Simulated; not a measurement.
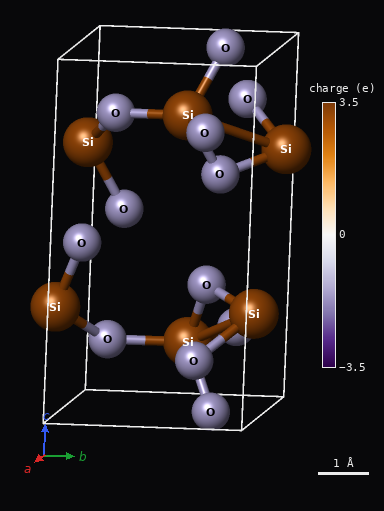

Drawn in the ball-and-stick manner and seen slightly off an axis. The parallelepiped is the simulation cell. The atoms of this SiO₂ cell are coloured by their Bader charge.

Calculation details: unnamed code, DFT, PAW plane waves, r2SCAN; E_cut = 500 eV, 6×6×3 k-mesh, Gaussian smearing of 0.013 eV, no spin polarisation. The pressure of the cell is 12 GPa.

Summarise the charge transfer.

Answer. Most positive: Si; most negative: O. Charges: about Si +3.3 e; O -1.7 e.

Where the cell comes from: a structure as deposited in the Crystallography Open Database, scaled to 100.3 % of the listed volume. No relaxation was applied. A calculation with the program used it as input.

At this level of theory the cell isn't at rest (compressed, at 12 GPa and forces up to 2.5 eV/Å), so its distances can differ from those at equilibrium, the more so the softer the solid.

The run behind this (12 atoms in its input) took 3.1 min of wall time on one thread (processor not recorded). The program was a development build.
